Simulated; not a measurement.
## Geometry relaxation of Ba₄Ti₅O₁₂ (part 3 of 3)

Continued. System: Ba₄Ti₅O₁₂ (slab, 21 atoms in the cell). Method: DFT PBE, scalar-relativistic, plane waves, PAW, PAW set soft_1, spin-polarised; cutoff 420 eV, 3×2×1 k-mesh, Fermi–Dirac smearing of 0.02 eV, collinear spins. The structure derives from an entry of the Crystallography Open Database. The input holds or restrains some coordinates. It belongs to a series of runs on one base structure; here: end point A relaxed.

Geometry of the input (Å; fractional positions):
```
5.6512  0.0000  0.0000
0.0000  7.9920  0.0000
0.0000  0.0000  16.2384
Ba 0.0000  0.0000  0.0616
Ti 0.5000  0.2500  0.0616
O  0.7500  0.2500  0.1486
O  0.2500  0.2500  0.1486
O  0.5000  0.0000  0.0616
Ba 0.5000  0.0000  0.2356
Ti 0.0000  0.2500  0.2356
O  0.2500  0.2500  0.3226
O  0.7500  0.2500  0.3226
O  0.0000  0.0000  0.2356
Ba 0.0000  0.5000  0.0616
Ti 0.5000  0.7500  0.0616
O  0.7500  0.7500  0.1486
O  0.2500  0.7500  0.1486
O  0.5000  0.5000  0.0616
Ba 0.5000  0.5000  0.2356
Ti 0.0000  0.7500  0.2356
O  0.2500  0.7500  0.3226
O  0.7500  0.7500  0.3226
O  0.0000  0.5000  0.2356
Ti 0.4049  0.9228  0.4679
```

**Output, continued**
```
  k-point 2 ↑: bands = ["-55.7109", "-55.4283", "-55.3268", "-55.0683", "-54.3626", "-32.0611", "-32.0043", "-31.9129", "-31.9097", "-31.8214", "-31.7730", "-31.6941", "-31.6941", "-31.6043", "-31.5956", "-31.4997", "-31.3164", "-30.8371", "-30.7558", "-30.6689", "-24.7329", "-24.6395", "-24.1217", "-24.0251", "-16.3208", "-16.3097", "-16.1642", "-16.0285", "-15.8801", "-15.7787", "-15.5546", "-15.4041", "-15.3632", "-15.1301", "-14.5861", "-14.3413", "-10.0552", "-9.9762", "-9.9280", "-9.9068", "-9.8671", "-9.6932", "-9.5609", "-9.4825", "-9.2815", "-9.1773", "-9.1443", "-9.0103", "-3.4267", "-3.3343", "-3.1170", "-3.1076", "-2.8803", "-2.7944", "-2.7374", "-2.6164", "-2.5115", "-2.3222", "-2.2349", "-2.1707", "-2.0910", "-2.0060", "-1.9759", "-1.8231", "-1.7138", "-1.4705", "-1.3236", "-1.1921", "-1.0938", "-1.0100", "-0.9981", "-0.9229", "-0.7208", "-0.7095", "-0.5978", "-0.3697", "-0.3048", "-0.2746", "-0.1803", "-0.0046", "0.2234", "0.2538", "0.4225", "0.6354", "2.1939", "2.7509", "2.8361", "3.0120", "3.2102", "3.3890", "3.5578", "3.5906", "3.6473", "3.6556", "3.9273", "4.1187", "4.3058", "4.6108", "4.6660", "4.7292", "4.7646", "4.8245", "4.9455", "5.2594", "5.4417", "5.4434", "5.5784", "5.8445"]
  k-point 3 ↓: bands = ["-55.4562", "-55.0709", "-54.9835", "-54.3574", "-53.8539", "-31.7576", "-31.7478", "-31.7140", "-31.6409", "-31.5672", "-31.4452", "-31.3680", "-31.2231", "-31.1649", "-30.8317", "-30.7583", "-30.7520", "-30.6631", "-30.2429", "-29.7819", "-24.6721", "-24.6690", "-24.0882", "-24.0350", "-16.2897", "-16.2074", "-16.1158", "-15.9820", "-15.9523", "-15.8923", "-15.4693", "-15.4632", "-15.3527", "-15.2520", "-14.5837", "-14.3329", "-10.1396", "-10.0835", "-9.8051", "-9.8021", "-9.7525", "-9.7284", "-9.5835", "-9.3872", "-9.2935", "-9.2122", "-9.0621", "-9.0290", "-3.3109", "-3.0552", "-3.0333", "-2.7723", "-2.7600", "-2.6820", "-2.5598", "-2.5585", "-2.3757", "-2.3606", "-2.1951", "-2.1698", "-2.0939", "-1.9614", "-1.8430", "-1.7739", "-1.6494", "-1.6446", "-1.5703", "-1.3755", "-1.2250", "-1.1492", "-0.9988", "-0.9306", "-0.7061", "-0.6697", "-0.5699", "-0.4255", "-0.3023", "-0.2109", "-0.1366", "-0.0146", "0.2304", "0.2604", "0.5069", "0.6401", "3.5491", "3.7640", "3.7684", "3.8183", "3.9054", "3.9397", "4.0950", "4.1016", "4.3300", "4.3623", "4.4968", "4.5792", "4.5824", "4.8829", "4.9849", "5.0022", "5.0358", "5.2301", "5.2333", "5.3945", "5.6939", "5.8563", "6.0004", "6.1476"]
--- Relaxed structure (18 steps of the walk, 17 accepted, 0 SCFs on fresh bases) ---
  F+E_penalty+E_count = -43129.92039553 eV   max|allowed force component| = 7.665e-3 eV/Å
  atoms:
    - { symbol: Ba, position: [0.0, 0.0, 0.0615824] }
    - { symbol: Ti, position: [0.5, 0.24999999999999997, 0.0615824] }
    - { symbol: O, position: [0.7643495389861908, 0.24999627025442434, 0.12358970708456077] }
    - { symbol: O, position: [0.23568558743983112, 0.2500000732703773, 0.12362192673238709] }
    - { symbol: O, position: [0.5, 0.0, 0.0615824] }
    - { symbol: Ba, position: [0.4996787044152438, 0.014941228551435861, 0.24134435794545772] }
    - { symbol: Ti, position: [-0.00027619498149189167, 0.2500389093701436, 0.24260846198375452] }
    - { symbol: O, position: [0.2507586896205166, 0.25002945831868495, 0.3044933811408414] }
    - { symbol: O, position: [0.7486474872475518, 0.25001773858379883, 0.3044633296376158] }
    - { symbol: O, position: [-0.0001837332889304195, -0.010756111163696565, 0.22008370588635137] }
    - { symbol: Ba, position: [0.0, 0.49999999999999994, 0.0615824] }
    - { symbol: Ti, position: [0.5, 0.7499999999999999, 0.0615824] }
    - { symbol: O, position: [0.7593510752265644, 0.7500098670154038, 0.12767776334390032] }
    - { symbol: O, position: [0.24071483032724264, 0.7500145284880653, 0.12768612380355593] }
    - { symbol: O, position: [0.5, 0.49999999999999994, 0.0615824] }
    - { symbol: Ba, position: [0.49969102618520306, 0.48510383919016914, 0.2413587708422415] }
    - { symbol: Ti, position: [-0.0003396669883231652, 0.7500278015866987, 0.24005538461861453] }
    - { symbol: O, position: [0.24932158922133593, 0.7500078995230064, 0.32063174982793025] }
    - { symbol: O, position: [0.7498577925716732, 0.7500170304090257, 0.3205719111690686] }
    - { symbol: O, position: [-0.00019943311726213956, 0.5107644433971197, 0.22007532650374337] }
    - { symbol: Ti, position: [0.4996207961670546, 0.7500375702283322, 0.39183724204612375] }
```

**Trajectory as extended XYZ (Å, eV, eV/Å), 5 of the 18 frames kept, from step=1 to step=18**
```
21
Lattice="5.6512 0.0000 0.0000 0.0000 7.9920 0.0000 0.0000 0.0000 16.2384" Properties=species:S:1:pos:R:3:forces:R:3 step=1 energy=-43118.43265
Ba    0.0000    0.0000    1.0000    0.0153   0.0184   1.2231
Ti    2.8256    1.9980    1.0000   -0.0127   0.0059   4.3710
O     4.2384    1.9980    2.4128   -1.0737  -0.0041  -3.2633
O     1.4128    1.9980    2.4128    1.0967  -0.0017  -3.3144
O     2.8256    0.0000    1.0000    0.0067  -0.0121  -1.8074
Ba    2.8256    0.0000    3.8256    0.1141   0.0351   2.1113
Ti    0.0000    1.9980    3.8256   -0.0956  -0.0413   6.1840
O     1.4128    1.9980    5.2384   -1.0014  -0.3427  -1.5382
O     4.2384    1.9980    5.2384    1.0556  -0.1638  -1.7992
O     0.0000    0.0000    3.8256    0.0463  -0.0846  -2.0232
Ba    0.0000    3.9960    1.0000    0.0003  -0.0185   1.2208
Ti    2.8256    5.9940    1.0000   -0.1162  -0.0148   4.3834
O     4.2384    5.9940    2.4128   -0.9667   0.0140  -3.2204
O     1.4128    5.9940    2.4128    1.1020  -0.0020  -3.2909
O     2.8256    3.9960    1.0000    0.0077   0.0182  -1.8319
Ba    2.8256    3.9960    3.8256    0.0716   0.0110   2.7449
Ti    0.0000    5.9940    3.8256   -0.4405   0.0815   6.1786
O     1.4128    5.9940    5.2384   -0.3985   0.7471  -0.2907
O     4.2384    5.9940    5.2384    0.7990   0.2863  -1.5842
O     0.0000    3.9960    3.8256    0.0637   0.1230  -1.9809
Ti    2.2880    7.3752    7.5984   -0.2736  -0.6548  -2.4741
21
Lattice="5.6512 0.0000 0.0000 0.0000 7.9920 0.0000 0.0000 0.0000 16.2384" Properties=species:S:1:pos:R:3:forces:R:3 step=5 energy=-43128.12310
Ba    0.0000    0.0000    1.0000    0.0265  -0.0403   0.5392
Ti    2.8256    1.9980    1.0000    0.0165   0.2123   1.5369
O     4.2497    2.0009    2.0423    0.5924  -0.0145   0.0365
O     1.4049    1.9995    2.0421   -0.6074  -0.0163   0.0708
O     2.8256    0.0000    1.0000    0.0137  -0.0118  -2.0446
Ba    2.8628    0.0633    3.9790    0.2498   0.3659  -0.5994
Ti    0.0138    1.9981    4.0777    0.0882   0.0608  -0.2365
O     1.4130    1.9349    5.1179    0.0252  -0.0154  -0.0301
O     4.2457    1.9748    5.0780   -0.0691   0.0327  -0.0689
O     0.0124   -0.0406    3.5639    0.0847  -0.2987   0.1917
Ba    0.0000    3.9960    1.0000    0.0168   0.0723   0.7860
Ti    2.8256    5.9940    1.0000    0.1332  -0.1818   2.0238
O     4.2523    5.9949    2.0494    0.3158   0.0179  -0.1320
O     1.4190    5.9955    2.0619   -0.3545   0.0288   0.0421
O     2.8256    3.9960    1.0000    0.0062   0.0456  -2.1019
Ba    2.8320    3.9839    4.2269    0.1425  -0.2037   0.0981
Ti    0.0134    6.0326    4.1403   -0.4404   0.0751  -0.5367
O     1.4336    6.1819    5.3830    0.0490   0.1698   0.7087
O     4.2430    6.0580    5.1134   -0.0591   0.0683   0.1109
O     0.0299    4.0644    3.6209    0.1496   0.3121   0.3963
Ti    2.0872    7.0687    6.9450   -0.3804  -0.6801  -0.7942
21
Lattice="5.6512 0.0000 0.0000 0.0000 7.9920 0.0000 0.0000 0.0000 16.2384" Properties=species:S:1:pos:R:3:forces:R:3 step=9 energy=-43129.13050
Ba    0.0000    0.0000    1.0000    0.0543  -0.0729  -0.2357
Ti    2.8256    1.9980    1.0000   -0.0503   0.4564   1.4282
O     4.3195    1.9954    1.9985   -0.0404  -0.0067   0.0394
O     1.3329    1.9995    2.0227    0.0735   0.0085   0.0370
O     2.8256    0.0000    1.0000    0.0678   0.1084  -1.6847
Ba    2.8180    0.1387    3.7868   -0.1925   0.1066  -0.0612
Ti    0.0005    2.0120    3.9748   -0.1518   0.0255   0.0190
O     1.3887    1.9238    5.0251   -0.0337   0.0776  -0.1086
O     4.2213    1.9618    4.9667   -0.0216  -0.0285   0.0053
O    -0.0144   -0.0747    3.5578   -0.0059  -0.0159   0.0572
Ba    0.0000    3.9960    1.0000    0.0391   0.1361   0.2545
Ti    2.8256    5.9940    1.0000   -0.1153  -0.3876   1.9486
O     4.3148    6.0023    2.0624   -0.0477   0.0007   0.2876
O     1.3656    6.0016    2.0090    0.0506  -0.0187  -0.0123
O     2.8256    3.9960    1.0000    0.0759  -0.0139  -1.6636
Ba    2.7956    3.9358    4.2225   -0.1425  -0.1181  -0.1804
Ti   -0.1965    6.0429    3.9793    0.4502  -0.0868  -0.3643
O     1.2988    6.0360    5.2466   -0.4407   0.2585   0.2334
O     4.0708    6.1486    5.1186   -0.6673   0.2166   0.9990
O    -0.0294    4.1105    3.6739   -0.0827  -0.0316  -0.0747
Ti    2.3909    6.5960    6.5322    1.1809  -0.6142  -0.9328
21
Lattice="5.6512 0.0000 0.0000 0.0000 7.9920 0.0000 0.0000 0.0000 16.2384" Properties=species:S:1:pos:R:3:forces:R:3 step=14 energy=-43129.73772 accepted=F
Ba    0.0000    0.0000    1.0000   -0.0099  -0.2152  -0.7701
Ti    2.8256    1.9980    1.0000   -0.0046  -0.0481   1.0162
O     4.3226    1.9885    2.0046    0.0551   0.0605   0.0976
O     1.3348    1.9907    2.0113   -0.0657   0.0415   0.0626
O     2.8256    0.0000    1.0000   -0.0095   0.0953  -1.5850
Ba    2.8180    0.0909    3.8907    0.0375   0.1063  -0.0668
Ti   -0.0031    2.0603    3.8734   -0.0341  -0.1368   0.0637
O     1.4009    1.9638    4.8953    0.0151   0.0854  -0.0773
O     4.2510    1.9727    4.9053   -0.0280   0.0504  -0.1399
O    -0.0025   -0.1879    3.4230    0.0047   0.6588   1.1584
Ba    0.0000    3.9960    1.0000   -0.0146   0.1926  -0.6766
Ti    2.8256    5.9940    1.0000    0.0144   0.0448   1.8508
O     4.2796    5.9932    2.0563   -0.1074  -0.1646   0.0904
O     1.3535    5.9900    2.0345    0.1290  -0.1308   0.1001
O     2.8256    3.9960    1.0000    0.0053  -0.2002  -1.5528
Ba    2.8200    3.8671    3.8806    0.0173   0.0460   0.0417
Ti   -0.0062    6.0032    3.9332   -0.0211  -0.0394  -0.6740
O     1.3991    5.9932    5.2043    0.0871  -0.0489   0.0965
O     4.2377    5.9988    5.2084    0.0203  -0.0626   0.0267
O     0.0000    4.0901    3.4683   -0.0133  -0.3519   0.8209
Ti    2.8220    5.9741    6.3641   -0.0776   0.0172   0.1150
21
Lattice="5.6512 0.0000 0.0000 0.0000 7.9920 0.0000 0.0000 0.0000 16.2384" Properties=species:S:1:pos:R:3:forces:R:3 step=18 energy=-43129.92040
Ba    0.0000    0.0000    1.0000   -0.0002  -0.1001  -0.1618
Ti    2.8256    1.9980    1.0000   -0.0015   0.0001   1.2087
O     4.3195    1.9980    2.0069    0.0015   0.0002   0.0044
O     1.3319    1.9980    2.0074   -0.0006   0.0000   0.0032
O     2.8256    0.0000    1.0000    0.0002  -0.0346  -1.5905
Ba    2.8238    0.1194    3.9190    0.0009  -0.0047  -0.0018
Ti   -0.0016    1.9983    3.9396    0.0014  -0.0001  -0.0014
O     1.4171    1.9982    4.9445   -0.0077  -0.0005  -0.0007
O     4.2308    1.9981    4.9440    0.0074  -0.0003   0.0002
O    -0.0010   -0.0860    3.5738   -0.0007   0.0074  -0.0001
Ba    0.0000    3.9960    1.0000   -0.0001   0.1007  -0.1615
Ti    2.8256    5.9940    1.0000   -0.0037   0.0001   2.2802
O     4.2912    5.9941    2.0733    0.0024  -0.0002   0.0027
O     1.3603    5.9941    2.0734   -0.0021  -0.0006   0.0020
O     2.8256    3.9960    1.0000    0.0002   0.0354  -1.5901
Ba    2.8239    3.8769    3.9193    0.0006   0.0047  -0.0026
Ti   -0.0019    5.9942    3.8981   -0.0018  -0.0009   0.0067
O     1.4090    5.9941    5.2065   -0.0025   0.0003  -0.0014
O     4.2376    5.9941    5.2056    0.0054   0.0002  -0.0017
O    -0.0011    4.0820    3.5737   -0.0005  -0.0067   0.0003
Ti    2.8235    5.9943    6.3628    0.0012  -0.0002   0.0050
```

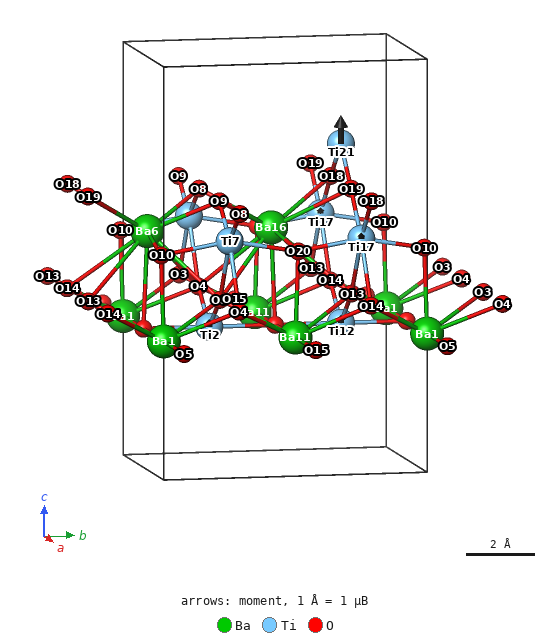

Figure 1. Magnetic moments of the sites as black arrows (ball-and-stick view of the cell of the calculation, with the vacuum cut short, seen slightly off an axis; bonded neighbours outside the cell are drawn too; atoms are numbered from 1 in the order of the input); small moments hardly show. The run is collinear, so the axis drawn is arbitrary. Site moments: Ti21 (0.86 μB); Ti12 (0.24 μB); Ti2 (0.23 μB); Ti17 (0.18 μB). They are counted near the atoms and needn't add up to the moment of the cell.

**Results in brief**

| quantity | value |
| --- | --- |
| outcome | converged under the restraints of the input |
| electrons treated | 172 |
| free energy | −43129.9204 eV |
| Fermi energy | 3.011 eV |
| net moment of the cell | 4.00 μB |
| integrated absolute moment | 4.26 μB |
| final volume | 733.40 Å³ |
| largest force (length of the vector) at the end, held atoms and coordinates included | 2.280 eV/Å |
| hardware | 4 threads of Arm Neoverse V1, 24 GiB of memory available, shared host |
| wall time | 15 min (CPU time 57 min) |
| peak memory | 2.5 GiB |

**Remarks**

The electronic state found may not be the lowest one.
